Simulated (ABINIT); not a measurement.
# Run report: TiPt3, phonon calculation (part 2 of 2)

Continued. System: TiPt3 (Pm-3m, 4 atoms in the cell). Method: Kohn-Sham DFT of a periodic cell, LDA, HGH LDA, no spin polarisation (ABINIT 10.8.3); cutoff 1034.03 eV, 8×8×8 k-mesh, Gaussian smearing of 0.136 eV. The structure derives from an entry of the Crystallography Open Database.

Geometry of the input (Å; fractional positions):
```
3.8997  0.0000  0.0000
0.0000  3.8997  0.0000
0.0000  0.0000  3.8997
Pt 0.5000  0.5000  0.0000
Pt 0.5000  0.0000  0.5000
Pt 0.0000  0.5000  0.5000
Ti 0.0000  0.0000  0.0000
```

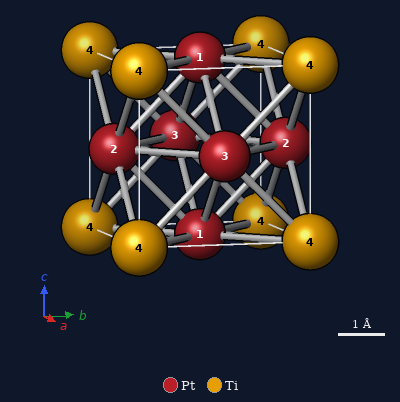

*The structure (ball-and-stick view of the cell of the calculation, seen slightly off an axis; atoms are numbered from 1 in the order of the input). An atom can appear more than once, as a periodic image.*

Output, continued
```
-Cartesian components of stress tensor (GPa)         [Pressure=  1.5445E-01 GPa]
- sigma(1 1)= -1.54454542E-01  sigma(3 2)=  0.00000000E+00
- sigma(2 2)= -1.54454542E-01  sigma(3 1)=  0.00000000E+00
- sigma(3 3)= -1.54454542E-01  sigma(2 1)=  0.00000000E+00

================================================================================
== DATASET  2 ==================================================================

--- !DatasetInfo
iteration_state: {dtset: 2, }
dimensions: {natom: 4, nkpt: 260, mband: 25, nsppol: 1, nspinor: 1, nspden: 1, mpw: 4504, }
cutoff_energies: {ecut:  38.0, pawecutdg:  -1.0, }
electrons: {nelect:   3.40000000E+01, charge:   0.00000000E+00, occopt:   7.00000000E+00, tsmear:   4.99790782E-03, }
meta: {optdriver: 1, rfphon: 1, }
...

 mkfilename : getwfk/=0, take file _WFK from output of DATASET   1.

 Exchange-correlation functional for the present dataset will be:
  LDA: Perdew-Wang 92 LSD fit to Ceperley-Alder data - ixc=7
  J.P.Perdew and Y.Wang, PRB 45, 13244 (1992)

 Real(R)+Recip(G) space primitive vectors, cartesian coordinates (Bohr,Bohr^-1):
 R(1)=  7.3694095  0.0000000  0.0000000  G(1)=  0.1356961  0.0000000  0.0000000
 R(2)=  0.0000000  7.3694095  0.0000000  G(2)=  0.0000000  0.1356961  0.0000000
 R(3)=  0.0000000  0.0000000  7.3694095  G(3)=  0.0000000  0.0000000  0.1356961
 Unit cell volume ucvol=  4.0021935E+02 bohr^3
 Angles (23,13,12)=  9.00000000E+01  9.00000000E+01  9.00000000E+01 degrees
 setup1 : take into account q-point for computing boxcut.

 getcut: wavevector=  0.0000  0.0000  0.0000  ngfft=  45  45  45
         ecut(hartree)=     38.000   => boxcut(ratio)=   2.15161
--------------------------------------------------------------------------------

 ==>  initialize data related to q vector <==

 The list of irreducible perturbations for this q vector is:
    1)    idir= 1    ipert=   1
    2)    idir= 3    ipert=   1
    3)    idir= 1    ipert=   4

================================================================================

 The perturbation idir=   2  ipert=   1 is
 symmetric of a previously calculated perturbation.
 So, its SCF calculation is not needed.

 The perturbation idir=   1  ipert=   2 is
 symmetric of a previously calculated perturbation.
 So, its SCF calculation is not needed.

 The perturbation idir=   2  ipert=   2 is
 symmetric of a previously calculated perturbation.
 So, its SCF calculation is not needed.

 The perturbation idir=   3  ipert=   2 is
 symmetric of a previously calculated perturbation.
 So, its SCF calculation is not needed.

 The perturbation idir=   1  ipert=   3 is
 symmetric of a previously calculated perturbation.
 So, its SCF calculation is not needed.

 The perturbation idir=   2  ipert=   3 is
 symmetric of a previously calculated perturbation.
 So, its SCF calculation is not needed.

 The perturbation idir=   3  ipert=   3 is
 symmetric of a previously calculated perturbation.
 So, its SCF calculation is not needed.

 The perturbation idir=   2  ipert=   4 is
 symmetric of a previously calculated perturbation.
 So, its SCF calculation is not needed.

 The perturbation idir=   3  ipert=   4 is
 symmetric of a previously calculated perturbation.
 So, its SCF calculation is not needed.

--------------------------------------------------------------------------------
 Perturbation wavevector (in red.coord.)   0.000000  0.000000  0.000000
 Perturbation : displacement of atom   1   along direction   1
 Found     4 symmetries that leave the perturbation invariant.
 symkpt : the number of k-points, thanks to the symmetries,
 is reduced to   125 .

--------------------------------------------------------------------------------

--------------------------------------------------------------------------------

 dfpt_looppert : total number of electrons, from k and k+q
  fully or partially occupied states are    3.400000E+01 and    3.400000E+01.
 Initialisation of the first-order wave-functions :
  ireadwf=   0

--- !BeginCycle
iteration_state: {dtset: 2, }
solver: {iscf: 7, nstep: 80, nline: 4, wfoptalg: 0, }
tolerances: {tolvrs: 1.00E-08, }
...

     iter   2DEtotal(Ha)        deltaE(Ha) residm    vres2
-ETOT  1   1068.4326690448     -4.455E+03 9.617E+00 4.617E+06
 ETOT  2   198.62570319890     -8.698E+02 2.822E+00 7.519E+05
 ETOT  3   5.4225176878117     -1.932E+02 3.149E-01 2.932E+03
 ETOT  4   4.7524650481728     -6.701E-01 7.025E-03 6.582E+01
 ETOT  5   4.7328455558636     -1.962E-02 1.416E-03 1.519E+01
 ETOT  6   4.7307762351411     -2.069E-03 1.364E-04 8.673E+00
 ETOT  7   4.7282853364541     -2.491E-03 2.171E-05 9.517E-01
 ETOT  8   4.7279962917719     -2.890E-04 6.272E-06 6.150E-03
 ETOT  9   4.7279945074588     -1.784E-06 9.957E-07 2.289E-04
 ETOT 10   4.7279944396932     -6.777E-08 3.374E-07 1.050E-06
 ETOT 11   4.7279944392940     -3.993E-10 5.237E-08 2.848E-07
 ETOT 12   4.7279944392449     -4.911E-11 1.844E-08 1.991E-08
 ETOT 13   4.7279944391821     -6.276E-11 3.631E-09 6.984E-11

 At SCF step   13       vres2   =  6.98E-11 < tolvrs=  1.00E-08 =>converged.
================================================================================

 ----iterations are completed or convergence reached----

 Mean square residual over all n,k,spin=   35.298E-13; max=  36.313E-10

 2DEtotal=    0.4727994439E+01 Ha. Also 2DEtotal=    0.128655282853E+03 eV
    (2DErelax=   -5.5191838114E+03 Ha. 2DEnonrelax=    5.5239118059E+03 Ha)
    (  non-var. 2DEtotal :    4.7279949754E+00 Ha)

--------------------------------------------------------------------------------
 Perturbation wavevector (in red.coord.)   0.000000  0.000000  0.000000
 Perturbation : displacement of atom   1   along direction   3
 Found     8 symmetries that leave the perturbation invariant.
 symkpt : the number of k-points, thanks to the symmetries,
 is reduced to    75 .

--------------------------------------------------------------------------------

--------------------------------------------------------------------------------

 dfpt_looppert : total number of electrons, from k and k+q
  fully or partially occupied states are    3.400000E+01 and    3.400000E+01.
 Initialisation of the first-order wave-functions :
  ireadwf=   0

--- !BeginCycle
iteration_state: {dtset: 2, }
solver: {iscf: 7, nstep: 80, nline: 4, wfoptalg: 0, }
tolerances: {tolvrs: 1.00E-08, }
...

     iter   2DEtotal(Ha)        deltaE(Ha) residm    vres2
-ETOT  1   1006.3465839037     -4.528E+03 1.346E+01 4.444E+06
 ETOT  2   180.72778567283     -8.256E+02 2.304E+00 6.978E+05
 ETOT  3   9.6997151335163     -1.710E+02 2.264E-01 3.237E+03
 ETOT  4   8.9756224727562     -7.241E-01 1.082E-02 6.349E+01
 ETOT  5   8.9603995255275     -1.522E-02 1.588E-03 2.960E+01
 ETOT  6   8.9517209212181     -8.679E-03 1.000E-04 2.801E+00
 ETOT  7   8.9508694995438     -8.514E-04 3.495E-05 1.205E-01
 ETOT  8   8.9508337607303     -3.574E-05 5.422E-06 2.342E-03
 ETOT  9   8.9508331083771     -6.524E-07 1.812E-06 2.016E-06
 ETOT 10   8.9508331068437     -1.533E-09 2.805E-07 4.934E-08
 ETOT 11   8.9508331068428     -9.095E-13 1.024E-07 2.123E-09

 At SCF step   11       vres2   =  2.12E-09 < tolvrs=  1.00E-08 =>converged.
================================================================================

 ----iterations are completed or convergence reached----

 Mean square residual over all n,k,spin=   94.018E-12; max=  10.245E-08

 2DEtotal=    0.8950833107E+01 Ha. Also 2DEtotal=    0.243564576894E+03 eV
    (2DErelax=   -5.5254507391E+03 Ha. 2DEnonrelax=    5.5344015722E+03 Ha)
    (  non-var. 2DEtotal :    8.9508290139E+00 Ha)

--------------------------------------------------------------------------------
 Perturbation wavevector (in red.coord.)   0.000000  0.000000  0.000000
 Perturbation : displacement of atom   4   along direction   1
 Found     8 symmetries that leave the perturbation invariant.
 symkpt : the number of k-points, thanks to the symmetries,
 is reduced to    75 .

--------------------------------------------------------------------------------

--------------------------------------------------------------------------------

 dfpt_looppert : total number of electrons, from k and k+q
  fully or partially occupied states are    3.400000E+01 and    3.400000E+01.
 Initialisation of the first-order wave-functions :
  ireadwf=   0

--- !BeginCycle
iteration_state: {dtset: 2, }
solver: {iscf: 7, nstep: 80, nline: 4, wfoptalg: 0, }
tolerances: {tolvrs: 1.00E-08, }
...

     iter   2DEtotal(Ha)        deltaE(Ha) residm    vres2
-ETOT  1   59.089803674641     -1.602E+03 2.562E+01 3.012E+05
 ETOT  2   8.7170819190185     -5.037E+01 3.107E-01 2.669E+04
 ETOT  3   2.4403428309533     -6.277E+00 1.815E-02 1.016E+03
 ETOT  4   2.2241863920531     -2.162E-01 1.465E-03 1.411E+00
 ETOT  5   2.2263742883285      2.188E-03 2.625E-04 8.732E+00
 ETOT  6   2.2238056604874     -2.569E-03 3.966E-05 8.056E-01
 ETOT  7   2.2235428378674     -2.628E-04 1.010E-05 2.076E-03
 ETOT  8   2.2235428810247      4.316E-08 1.521E-06 2.165E-03
 ETOT  9   2.2235422309432     -6.501E-07 3.803E-07 4.228E-06
 ETOT 10   2.2235422298088     -1.134E-09 6.058E-08 1.628E-08
 ETOT 11   2.2235422297956     -1.319E-11 1.469E-08 2.052E-09

 At SCF step   11       vres2   =  2.05E-09 < tolvrs=  1.00E-08 =>converged.
================================================================================

 ----iterations are completed or convergence reached----

 Mean square residual over all n,k,spin=   33.062E-12; max=  14.687E-09

 2DEtotal=    0.2223542230E+01 Ha. Also 2DEtotal=    0.605056664492E+02 eV
    (2DErelax=   -1.6585940385E+03 Ha. 2DEnonrelax=    1.6608175807E+03 Ha)
    (  non-var. 2DEtotal :    2.2235433028E+00 Ha)

================================================================================

 ---- first-order wavefunction calculations are completed ----

 ==> Compute Derivative Database <==

  Dynamical matrix, in cartesian coordinates,
   if specified in the inputs, asr has been imposed
     j1       j2             matrix element
  dir pert dir pert     real part    imaginary part

   1    1   1    1         0.0870431864         0.0000000000
   1    1   1    2         0.0056550423         0.0000000000
   1    1   1    3        -0.0773503007         0.0000000000
   1    1   1    4        -0.0153479280         0.0000000000

   2    1   2    1         0.0870431864         0.0000000000
   2    1   2    2        -0.0773503007         0.0000000000
   2    1   2    3         0.0056550423         0.0000000000
   2    1   2    4        -0.0153479280         0.0000000000

   3    1   3    1         0.1648286242         0.0000000000
   3    1   3    2        -0.0773502904         0.0000000000
   3    1   3    3        -0.0773502904         0.0000000000
   3    1   3    4        -0.0101280434         0.0000000000

   1    2   1    1         0.0056550423         0.0000000000
   1    2   1    2         0.0870431864         0.0000000000
   1    2   1    3        -0.0773503007         0.0000000000
   1    2   1    4        -0.0153479280         0.0000000000

   2    2   2    1        -0.0773502904         0.0000000000
   2    2   2    2         0.1648286242         0.0000000000
   2    2   2    3        -0.0773502904         0.0000000000
   2    2   2    4        -0.0101280434         0.0000000000

   3    2   3    1        -0.0773503007         0.0000000000
   3    2   3    2         0.0870431864         0.0000000000
   3    2   3    3         0.0056550423         0.0000000000
   3    2   3    4        -0.0153479280         0.0000000000

   1    3   1    1        -0.0773502904         0.0000000000
   1    3   1    2        -0.0773502904         0.0000000000
   1    3   1    3         0.1648286242         0.0000000000
   1    3   1    4        -0.0101280434         0.0000000000

   2    3   2    1         0.0056550423         0.0000000000
   2    3   2    2        -0.0773503007         0.0000000000
   2    3   2    3         0.0870431864         0.0000000000
   2    3   2    4        -0.0153479280         0.0000000000

   3    3   3    1        -0.0773503007         0.0000000000
   3    3   3    2         0.0056550423         0.0000000000
   3    3   3    3         0.0870431864         0.0000000000
   3    3   3    4        -0.0153479280         0.0000000000

   1    4   1    1        -0.0153479092         0.0000000000
   1    4   1    2        -0.0153479092         0.0000000000
   1    4   1    3        -0.0101280434         0.0000000000
   1    4   1    4         0.0408238618         0.0000000000

   2    4   2    1        -0.0153479092         0.0000000000
   2    4   2    2        -0.0101280434         0.0000000000
   2    4   2    3        -0.0153479092         0.0000000000
   2    4   2    4         0.0408238618         0.0000000000

   3    4   3    1        -0.0101280434         0.0000000000
   3    4   3    2        -0.0153479092         0.0000000000
   3    4   3    3        -0.0153479092         0.0000000000
   3    4   3    4         0.0408238618         0.0000000000

  Phonon wavevector (reduced coordinates) :  0.00000  0.00000  0.00000
 Phonon energies in Hartree :
   0.000000E+00  0.000000E+00  0.000000E+00  4.784033E-04  4.784033E-04
   4.784033E-04  7.089068E-04  7.089068E-04  7.089068E-04  8.302839E-04
   8.302839E-04  8.302839E-04
 Phonon frequencies in cm-1    :
   0.000000E+00  0.000000E+00  0.000000E+00  1.049974E+02  1.049974E+02
   1.049974E+02  1.555871E+02  1.555871E+02  1.555871E+02  1.822263E+02
   1.822263E+02  1.822263E+02

== END DATASET(S) ==============================================================
================================================================================

 -outvars: echo values of variables after computation  --------
            acell      1.0000000000E+00  1.0000000000E+00  1.0000000000E+00 Bohr
           etotal1    -8.2638696424E+01
           etotal2     2.2235422298E+00
            fcart1    -0.0000000000E+00 -0.0000000000E+00 -0.0000000000E+00
                      -0.0000000000E+00 -0.0000000000E+00 -0.0000000000E+00
                      -0.0000000000E+00 -0.0000000000E+00 -0.0000000000E+00
                      -0.0000000000E+00 -0.0000000000E+00 -0.0000000000E+00
            fcart2     0.0000000000E+00  0.0000000000E+00  0.0000000000E+00
                       0.0000000000E+00  0.0000000000E+00  0.0000000000E+00
                       0.0000000000E+00  0.0000000000E+00  0.0000000000E+00
                       0.0000000000E+00  0.0000000000E+00  0.0000000000E+00
            rprim      7.3694095468E+00  0.0000000000E+00  0.0000000000E+00
                       0.0000000000E+00  7.3694095468E+00  0.0000000000E+00
                       0.0000000000E+00  0.0000000000E+00  7.3694095468E+00
           strten1    -5.2498031788E-06 -5.2498031788E-06 -5.2498031788E-06
                       0.0000000000E+00  0.0000000000E+00  0.0000000000E+00
           strten2     0.0000000000E+00  0.0000000000E+00  0.0000000000E+00
                       0.0000000000E+00  0.0000000000E+00  0.0000000000E+00
           xangst      1.9498617937E+00  1.9498617937E+00  0.0000000000E+00
                       1.9498617937E+00  0.0000000000E+00  1.9498617937E+00
                       0.0000000000E+00  1.9498617937E+00  1.9498617937E+00
                       0.0000000000E+00  0.0000000000E+00  0.0000000000E+00
             xred      5.0000000000E-01  5.0000000000E-01  0.0000000000E+00
                       5.0000000000E-01  0.0000000000E+00  5.0000000000E-01
                       0.0000000000E+00  5.0000000000E-01  5.0000000000E-01
                       0.0000000000E+00  0.0000000000E+00  0.0000000000E+00
 Calculation completed.
```

File anaddb.abo
```
.Version 10.8.3 of ANADDB
================================================================================

 -outvars_anaddb: echo values of input variables ----------------------

 Miscellaneous information :
         asr         2
      chneut         0
 First list of wavevector (reduced coord.) :
       nph1l         1
       qph1l
                     0.00000000E+00  0.00000000E+00  0.00000000E+00    1.000E+00

================================================================================

 read the DDB information and perform some checks

  ==== Info on the Cryst% object ====
 Real(R)+Recip(G) space primitive vectors, cartesian coordinates (Bohr,Bohr^-1):
 R(1)=  7.3694095  0.0000000  0.0000000  G(1)=  0.1356961  0.0000000  0.0000000
 R(2)=  0.0000000  7.3694095  0.0000000  G(2)=  0.0000000  0.1356961  0.0000000
 R(3)=  0.0000000  0.0000000  7.3694095  G(3)=  0.0000000  0.0000000  0.1356961
 Unit cell volume ucvol=  4.0021935E+02 bohr^3
 Angles (23,13,12)=  9.00000000E+01  9.00000000E+01  9.00000000E+01 degrees
 Time-reversal symmetry is present
 Reduced atomic positions [iatom, xred, symbol]:
    1)    0.5000000  0.5000000  0.0000000  Pt
    2)    0.5000000  0.0000000  0.5000000  Pt
    3)    0.0000000  0.5000000  0.5000000  Pt
    4)    0.0000000  0.0000000  0.0000000  Ti

 DDB file with 3 blocks has been read.

================================================================================

 Treat the first list of vectors

  Phonon wavevector (reduced coordinates) :  0.00000  0.00000  0.00000
 Phonon energies in Hartree :
   0.000000E+00  0.000000E+00  0.000000E+00  4.784033E-04  4.784033E-04
   4.784033E-04  7.089068E-04  7.089068E-04  7.089068E-04  8.302839E-04
   8.302839E-04  8.302839E-04
 Phonon frequencies in cm-1    :
   0.000000E+00  0.000000E+00  0.000000E+00  1.049974E+02  1.049974E+02
   1.049974E+02  1.555871E+02  1.555871E+02  1.555871E+02  1.822263E+02
   1.822263E+02  1.822263E+02

 Analysis of degeneracies and characters (maximum tolerance=1.00E-06 a.u.)
 For each vibration mode, or group of modes if degenerate,
 the characters are given for each symmetry operation (see the list in the log file).
 Symmetry characters of vibration mode #   1
       degenerate with vibration modes #   2 to    3
  3.0 -3.0 -1.0  1.0 -1.0  1.0 -1.0  1.0  1.0 -1.0 -1.0  1.0  1.0 -1.0 -1.0  1.0
 -0.0  0.0 -0.0  0.0  0.0 -0.0  0.0 -0.0  1.0 -1.0 -1.0  1.0 -1.0  1.0  1.0 -1.0
 -0.0  0.0  0.0 -0.0  0.0 -0.0 -0.0  0.0  1.0 -1.0  1.0 -1.0 -1.0  1.0 -1.0  1.0
 Symmetry characters of vibration mode #   4
       degenerate with vibration modes #   5 to    6
  3.0 -3.0 -1.0  1.0 -1.0  1.0 -1.0  1.0 -1.0  1.0  1.0 -1.0 -1.0  1.0  1.0 -1.0
 -0.0  0.0 -0.0  0.0  0.0 -0.0 -0.0  0.0 -1.0  1.0  1.0 -1.0  1.0 -1.0 -1.0  1.0
 -0.0  0.0  0.0 -0.0 -0.0  0.0 -0.0  0.0 -1.0  1.0 -1.0  1.0  1.0 -1.0  1.0 -1.0
 Symmetry characters of vibration mode #   7
       degenerate with vibration modes #   8 to    9
  3.0 -3.0 -1.0  1.0 -1.0  1.0 -1.0  1.0  1.0 -1.0 -1.0  1.0  1.0 -1.0 -1.0  1.0
 -0.0  0.0 -0.0  0.0  0.0 -0.0  0.0 -0.0  1.0 -1.0 -1.0  1.0 -1.0  1.0  1.0 -1.0
 -0.0  0.0  0.0 -0.0  0.0 -0.0 -0.0  0.0  1.0 -1.0  1.0 -1.0 -1.0  1.0 -1.0  1.0
 Symmetry characters of vibration mode #  10
       degenerate with vibration modes #  11 to   12
  3.0 -3.0 -1.0  1.0 -1.0  1.0 -1.0  1.0  1.0 -1.0 -1.0  1.0  1.0 -1.0 -1.0  1.0
 -0.0  0.0 -0.0  0.0  0.0 -0.0  0.0 -0.0  1.0 -1.0 -1.0  1.0 -1.0  1.0  1.0 -1.0
 -0.0  0.0  0.0 -0.0  0.0 -0.0 -0.0  0.0  1.0 -1.0  1.0 -1.0 -1.0  1.0 -1.0  1.0

================================================================================

 anaddb : the run completed successfully.
```

The LDA phonon run behind this took 25 min (wall time) on one thread of Arm Neoverse V1. The host was shared, so the time is rough.
